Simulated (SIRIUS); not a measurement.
# PbSe in SIRIUS: a series of runs, part 2 of 2

SIRIUS 7.12.0. Earlier steps stand in the parts before.

## (3) Band structure, PBEsol

sirius.json reads:

```json
{
  "control": {
    "processing_unit": "cpu",
    "std_evp_solver_name": "lapack",
    "gen_evp_solver_name": "lapack",
    "verbosity": 2,
    "print_forces": true,
    "ortho_rf": true,
    "use_second_variation": true,
    "rmt_max": 3.0,
    "num_bands_to_print": 24,
    "save_wf": true
  },
  "parameters": {
    "electronic_structure_method": "full_potential_lapwlo",
    "xc_functionals": ["XC_GGA_X_PBE_SOL", "XC_GGA_C_PBE_SOL"],
    "core_relativity": "dirac",
    "valence_relativity": "iora",
    "num_fv_states": 67,
    "smearing": "fermi_dirac",
    "smearing_width": 0.0018374661,
    "pw_cutoff": 20,
    "gk_cutoff": 3.5,
    "lmax_apw": 11,
    "lmax_rho": 8,
    "lmax_pot": 8,
    "num_mag_dims": 0,
    "auto_rmt": 0,
    "ngridk": [6, 6, 3],
    "shiftk": [0, 0, 0],
    "num_dft_iter": 80,
    "energy_tol": 1e-07,
    "density_tol": 1e-05,
    "use_symmetry": true
  },
  "settings": {"tol_ne": 1e-10},
  "iterative_solver": {"type": "exact"},
  "mixer": {"type": "anderson", "beta": 0.5, "max_history": 8},
  "unit_cell": {
    "lattice_vectors": [[8.3429328938, 0.0, 0.0], [-0.0194850116, 8.34291014, 0.0], [-4.1617239409, -4.1714550701, 22.6782233867]],
    "atom_types": ["Pb", "Se"],
    "atom_files": {"Pb": "Pb.json", "Se": "Se.json"},
    "atoms": {
      "Pb": [[0.80684, 0.807304, 0.618443], [0.185454, 0.19981, 0.382376]],
      "Se": [[0.287332, 0.323146, 0.623194], [0.684266, 0.699895, 0.377965]]
    }
  }
}
```

Pb.json is that of step 2.

Se.json is that of step 2.

sirius_start.json reads:

```json
{
  "control": {
    "processing_unit": "cpu",
    "std_evp_solver_name": "lapack",
    "gen_evp_solver_name": "lapack",
    "verbosity": 1,
    "print_forces": false,
    "ortho_rf": true,
    "use_second_variation": true,
    "rmt_max": 3.0,
    "num_bands_to_print": 24,
    "save_wf": false
  },
  "parameters": {
    "electronic_structure_method": "full_potential_lapwlo",
    "xc_functionals": ["XC_LDA_X", "XC_LDA_C_PW"],
    "core_relativity": "dirac",
    "valence_relativity": "iora",
    "num_fv_states": 67,
    "smearing": "fermi_dirac",
    "smearing_width": 0.0055123983,
    "pw_cutoff": 20,
    "gk_cutoff": 2.8,
    "lmax_apw": 11,
    "lmax_rho": 8,
    "lmax_pot": 8,
    "num_mag_dims": 0,
    "auto_rmt": 0,
    "ngridk": [2, 2, 1],
    "shiftk": [0, 0, 0],
    "num_dft_iter": 30,
    "energy_tol": 0.01,
    "density_tol": 0.05,
    "use_symmetry": true
  },
  "settings": {"tol_ne": 1e-10},
  "iterative_solver": {"type": "exact"},
  "mixer": {"type": "anderson", "beta": 0.5, "max_history": 8},
  "unit_cell": {
    "lattice_vectors": [[8.3429328938, 0.0, 0.0], [-0.0194850116, 8.34291014, 0.0], [-4.1617239409, -4.1714550701, 22.6782233867]],
    "atom_types": ["Pb", "Se"],
    "atom_files": {"Pb": "Pb.json", "Se": "Se.json"},
    "atoms": {
      "Pb": [[0.80684, 0.807304, 0.618443], [0.185454, 0.19981, 0.382376]],
      "Se": [[0.287332, 0.323146, 0.623194], [0.684266, 0.699895, 0.377965]]
    }
  }
}
```

sirius_bands.json reads:

```json
{
  "control": {
    "processing_unit": "cpu",
    "std_evp_solver_name": "lapack",
    "gen_evp_solver_name": "lapack",
    "verbosity": 2,
    "print_forces": true,
    "ortho_rf": true,
    "use_second_variation": true,
    "rmt_max": 3.0,
    "num_bands_to_print": 24,
    "save_wf": true
  },
  "parameters": {
    "electronic_structure_method": "full_potential_lapwlo",
    "xc_functionals": ["XC_GGA_X_PBE_SOL", "XC_GGA_C_PBE_SOL"],
    "core_relativity": "dirac",
    "valence_relativity": "iora",
    "num_fv_states": 67,
    "smearing": "fermi_dirac",
    "smearing_width": 0.0018374661,
    "pw_cutoff": 20,
    "gk_cutoff": 3.5,
    "lmax_apw": 11,
    "lmax_rho": 8,
    "lmax_pot": 8,
    "num_mag_dims": 0,
    "auto_rmt": 0,
    "ngridk": [6, 6, 3],
    "shiftk": [0, 0, 0],
    "num_dft_iter": 80,
    "energy_tol": 1e-07,
    "density_tol": 1e-05,
    "use_symmetry": true
  },
  "settings": {"tol_ne": 1e-10},
  "iterative_solver": {"type": "exact"},
  "mixer": {"type": "anderson", "beta": 0.5, "max_history": 8},
  "unit_cell": {
    "lattice_vectors": [[8.3429328938, 0.0, 0.0], [-0.0194850116, 8.34291014, 0.0], [-4.1617239409, -4.1714550701, 22.6782233867]],
    "atom_types": ["Pb", "Se"],
    "atom_files": {"Pb": "Pb.json", "Se": "Se.json"},
    "atoms": {
      "Pb": [[0.80684, 0.807304, 0.618443], [0.185454, 0.19981, 0.382376]],
      "Se": [[0.287332, 0.323146, 0.623194], [0.684266, 0.699895, 0.377965]]
    }
  },
  "kpoints_rel": {
    "G": [0.0, 0.0, 0.0],
    "C": [0.518042762, -0.481957238, -0.018042762],
    "C1": [0.481957238, 0.481957238, -0.981957238],
    "D": [0.5157862591, 0.4842137409, -0.5],
    "D1": [0.4842137409, -0.4842137409, -0.5],
    "L": [0.5, 0.0, -0.5],
    "H": [0.5, -0.5, -0.2672569819],
    "H1": [0.5, 0.5, -0.7327430181],
    "X": [0.5, 0.5, -0.5],
    "Y": [0.5, -0.5, 0.0],
    "Z": [0.0, 0.0, -0.5]
  },
  "kpoints_path": ["G", "Y", "C", "D", "X", "G", "Z", "D1", "H", "C"]
}
```

Potentials or basis: all-electron FP-LAPW, apw+lo standard.

On the command line:

```bash
> OMP_NUM_THREADS=2 sirius.scf --input=sirius_start.json --output=start.json
> OMP_NUM_THREADS=2 sirius.scf --input=sirius.json --output=output.json --task=1
> OMP_NUM_THREADS=2 sirius.scf --input=sirius_bands.json --output=bands_out.json --task=2
```

Run time: 33 min. Hardware: 2 threads of Arm Neoverse V1, shared host; peak memory 2.3 GiB.

Results (log left out):

* Free energy: -1270839.8278 eV
* Largest force: 0.453 eV/Å
* Band gap on the k mesh: 1.51 eV, direct
* Band gap along the path: 1.45 eV, direct
* All electrons inside the program's atomic spheres: Pb 79.88, 79.87; Se 32.42 (radii Pb 2.65, Se 2.4 bohr)

Forces in eV/Å, atoms in the order of the input:
```
Pb  -0.004  0.016 -0.430
Pb   0.001 -0.014  0.452
Se   0.071 -0.001 -0.386
Se  -0.069  0.001  0.364
```

Levels at the corners of the path, in eV from the valence-band top:
```csv
point,band 54,band 55,band 56,band 57,band 58,band 59,band 60,band 61,band 62,band 63
Γ,-2.26,-2.24,-1.32,-1.31,-0.43,2.10,4.00,4.47,4.77,4.93
Y,-3.85,-2.70,-2.69,-1.31,-1.30,3.51,3.54,5.09,5.12,5.49
C,-3.83,-2.70,-2.67,-1.31,-1.31,3.49,3.54,5.09,5.13,5.47
D,-3.83,-2.70,-2.68,-1.32,-1.30,3.50,3.53,5.09,5.13,5.45
X,-3.85,-2.70,-2.69,-1.31,-1.30,3.52,3.54,5.09,5.12,5.48
Γ,-2.26,-2.24,-1.32,-1.31,-0.43,2.10,4.00,4.47,4.77,4.93
Z,-2.26,-2.24,-1.32,-1.31,-0.43,2.01,4.47,4.58,4.90,4.93
D1,-3.83,-2.70,-2.68,-1.32,-1.30,3.50,3.53,5.09,5.13,5.45
H,-3.85,-2.70,-2.69,-1.31,-1.30,3.51,3.54,5.10,5.11,5.48
C,-3.83,-2.70,-2.67,-1.31,-1.31,3.49,3.54,5.09,5.13,5.47
```

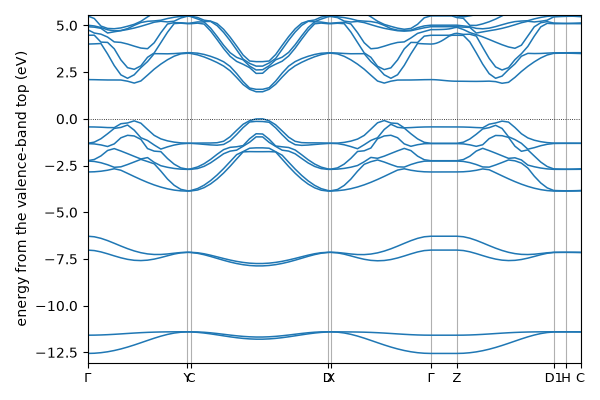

Bands along the path. Deeper bands lie below the picture.

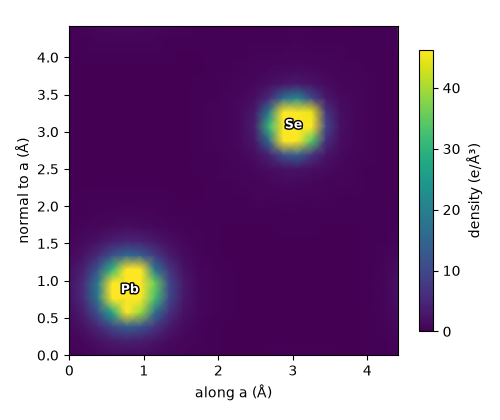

Electron density as the program wrote it (all-electron density) in the ab plane at z = 0.378 (fractional), which holds Pb and Se.

Caveat: spin-orbit coupling is left out, which as a rule narrows the gap of such compounds by several tenths of an eV.
